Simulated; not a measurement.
SnO: several calculations on one system

## 1. Relaxation

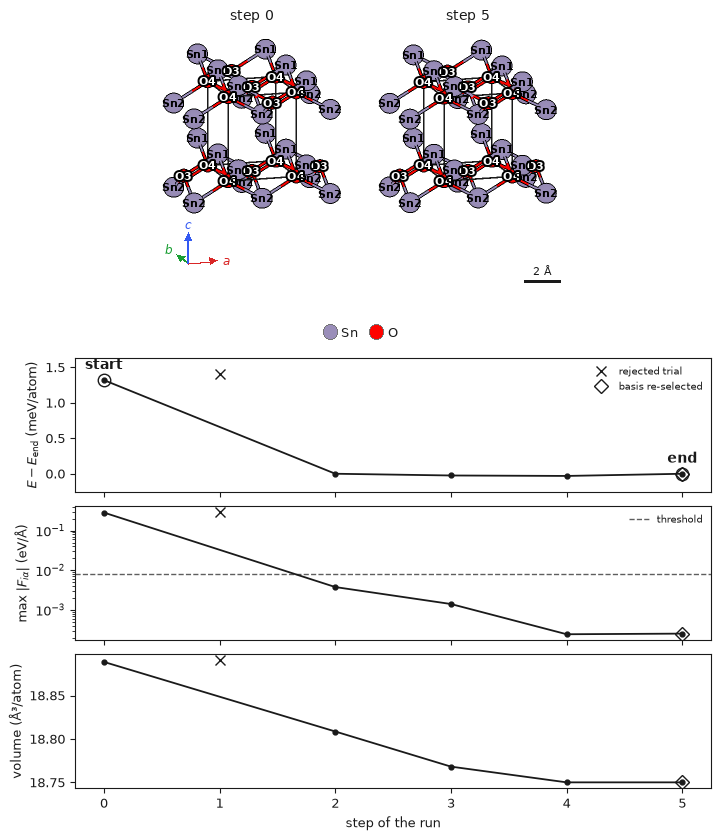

First and last geometry of a relaxation of solid SnO (set up in P4/nmm), with the history of the run. A ball-and-stick model of the cell of the calculation, seen slightly off an axis.

Case: biaxial strain in the a-b plane of +4.0 %; c and atoms relaxed.

These are results of DFT r2SCAN, scalar-relativistic, plane waves, PAW, not measurements.

The input:
```yaml
crystal:
  lattice:
    - [3.960156, 0.0, 0.0]
    - [0.0, 3.960156, 0.0]
    - [0.0, 0.0, 4.8176591683]
  atoms:
    - { symbol: Sn, position: [0.0, 0.5, 0.2308387443] }
    - { symbol: Sn, position: [0.5, 0.0, 0.7691612557] }
    - { symbol: O, position: [0.5, 0.5, 0.0] }
    - { symbol: O, position: [0.0, 0.0, 0.0] }
basis:
  ecutwfc: 500
kpoints:
  mp_grid: { grid: [10, 10, 8] }
hamiltonian:
  xc: r2scan
scf:
  occupations: { method: gaussian, width: 0.01 }
output:
  forces: true
  stress: true
  eigenvalues: true
relax:
  adjacent_minimum: "off"
  f_tol: 0.008
  max_steps: 40
  cell: { stress_tol: 0.015, fix: [a, b, gamma] }
```

Run as
```bash
dft run input.yaml --threads 1 --pin off --max-ram 2560MiB --backend cpu --events-out ev --progress --plain --runs-dir out
```

Question: Read the history and describe the run.

Answer: It converged. Over 3 accepted moves (5 points after the start) the energy falls by 1.3 meV per atom. The largest force component goes from 0.29 to 0.00025 eV/Å. The pressure goes from −5.17 to −4.20 GPa. The line search rejected the trial step at point 1 of the run, counted from 0. The SCF was repeated once at an unchanged geometry on a basis and grid sized afresh for the cell, which shifted the energy by less than 0.05 meV per atom at most. The largest moves relative to the cell, 0.010 Å, are those of Sn1 and Sn2. Sn1 goes along −c. O stays in place. The volume changes by −0.7 %, with a = b unchanged at 3.960 Å, c 4.818 → 4.782 Å (−0.7 %). Near-neighbour distances that change, for instance: Sn1–O3 2.271 → 2.262 Å. The space group stays P4/nmm (No. 129).

| step | E − E(0), meV/atom | largest force component, eV/Å | pressure, GPa | volume, Å³/atom | note |
| --- | --- | --- | --- | --- | --- |
| 0 | 0.00 | 0.2859 | -5.17 | 18.889 |  |
| 1 | 0.09 | 0.2963 | -3.33 | 18.891 | rejected |
| 2 | -1.32 | 0.0038 | -4.24 | 18.809 |  |
| 3 | -1.34 | 0.0014 | -4.20 | 18.768 |  |
| 4 | -1.35 | 0.0002 | -4.20 | 18.750 |  |
| 5 | -1.32 | 0.0003 | -4.20 | 18.750 | same geometry, new basis |

Limits of the set-up: without a dispersion correction the spacing of layers or molecules that only dispersion holds together is unreliable.

## 2. Relaxation

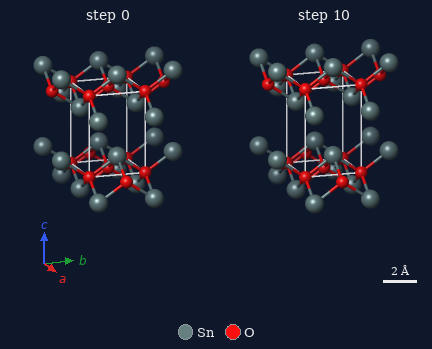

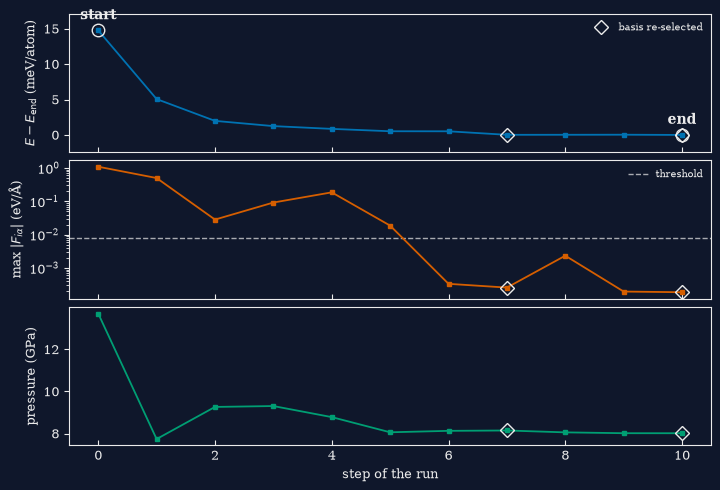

First and last geometry of a relaxation of solid SnO (set up in P4/nmm), with the history of the run. Style: ball-and-stick. Shown: the cell of the calculation, slightly off an axis.

Case: biaxial strain in the a-b plane of -6.0 %; c and atoms relaxed.

Level of theory: DFT r2SCAN, scalar-relativistic, plane waves, PAW.

Input
```yaml
crystal:
  lattice:
    - [3.5793717692, 0.0, 0.0]
    - [0.0, 3.5793717692, 0.0]
    - [0.0, 0.0, 5.1138267401]
  atoms:
    - { symbol: Sn, position: [0.0, 0.5, 0.2301408507] }
    - { symbol: Sn, position: [0.5, 0.0, 0.7698591493] }
    - { symbol: O, position: [0.5, 0.5, 0.0] }
    - { symbol: O, position: [0.0, 0.0, 0.0] }
basis:
  ecutwfc: 500
kpoints:
  mp_grid: { grid: [10, 10, 8] }
hamiltonian:
  xc: r2scan
scf:
  occupations: { method: gaussian, width: 0.01 }
output:
  forces: true
  stress: true
  eigenvalues: true
relax:
  adjacent_minimum: "off"
  f_tol: 0.008
  max_steps: 40
  cell: { stress_tol: 0.015, fix: [a, b, gamma] }
```

Command:
```bash
dft run input.yaml --threads 1 --pin off --max-ram 2560MiB --backend cpu --events-out ev --progress --plain --runs-dir out
```

Did the run converge, and what did it change?

Answer. It converged. The largest moves relative to the cell, 0.049 Å, are those of Sn1 and Sn2. Sn2 goes along +c. O stays in place. The drawn cell changes as follows: a = b unchanged at 3.579 Å, c 5.114 → 5.538 Å (+8.3 %); the volume changes by +8.3 %. Near-neighbour distances that change, for instance: Sn1–O3 2.142 → 2.169 Å. Bond angles that change, for instance: O3–Sn1–O3 113.3° → 111.2°, Sn1–O3–Sn1 113.3° → 111.2°. The space group stays P4/nmm (No. 129). After 8 accepted moves (10 points after the start) the energy has fallen by 14.8 meV per atom. Largest force component: 1.1 eV/Å at the start, 0.00019 eV/Å at the end. The pressure goes from 13.70 to 8.02 GPa. The SCF was repeated twice at an unchanged geometry on a basis and grid sized afresh for the cell, which shifted the energy by 0.5 meV per atom at most.

Limits of the set-up: without a dispersion correction the spacing of layers or molecules that only dispersion holds together is unreliable.

## 3. Series

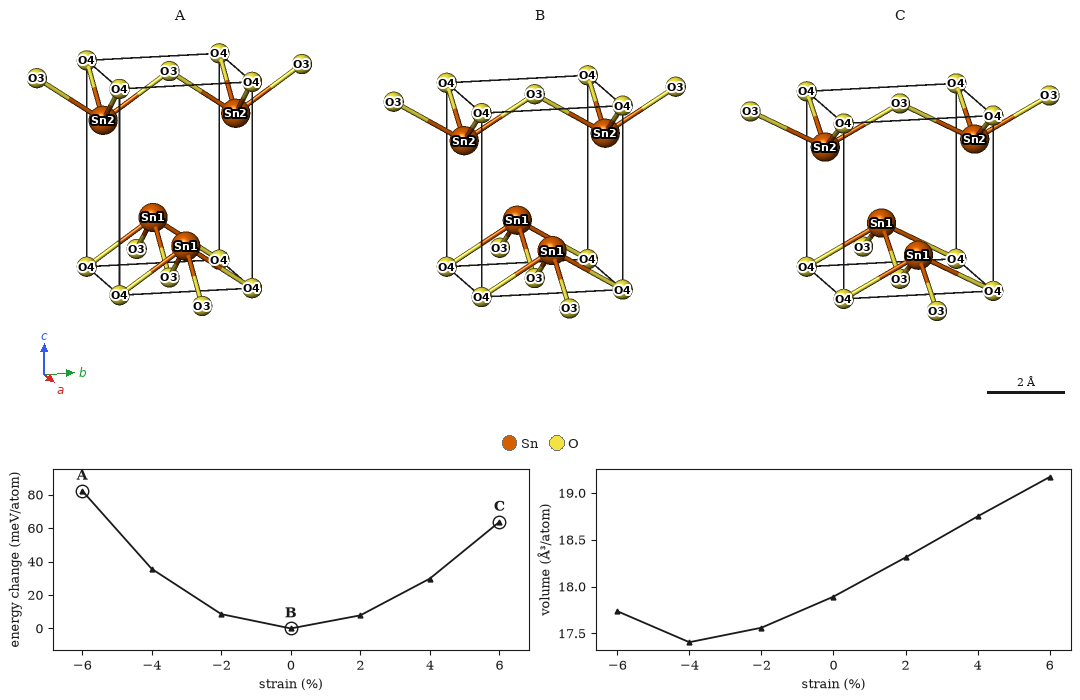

Members of a series of calculations on a crystal of SnO (set up in P4/nmm), marked on the first curve. The picture is a ball-and-stick view of the cell of the calculation, seen slightly off an axis.

Theory: DFT r2SCAN, scalar-relativistic, plane waves, PAW. Settings: plane-wave cutoff 500 eV; k-point mesh 10 × 10 × 8; occupations gaussian; smearing width 0.01 eV; no spin polarisation.

Describe the series.

Biaxial strain in the a–b plane, c and atoms relaxed. A (strain −6.0 %): energy change 82.4 meV/atom, volume 17.74 Å³ per atom. B (strain 0.0 %): energy change 0.0 meV/atom, volume 17.89 Å³ per atom. C (strain 6.0 %): energy change 63.7 meV/atom, volume 19.17 Å³ per atom. The rest compares A with C. The volume changes by +8.1 %, with a = b 3.579 → 4.036 Å (+12.8 %), c 5.538 → 4.707 Å (−15.0 %). Near-neighbour distances before and after: O–Sn 2.169 → 2.282 Å.

Limits of the set-up: without a dispersion correction the spacing of layers or molecules that only dispersion holds together is unreliable.

Wall-clock times with 4 atoms in the input, where recorded: r2SCAN single point, 21 s on one thread of Intel Xeon Platinum 8375C (Ice Lake); r2SCAN cell relaxation (6 runs), 86 s to 3.1 min each on one thread of Intel Xeon Platinum 8488C (Sapphire Rapids). This isn't a like-for-like benchmark. The hosts were shared, and the program was a development build.
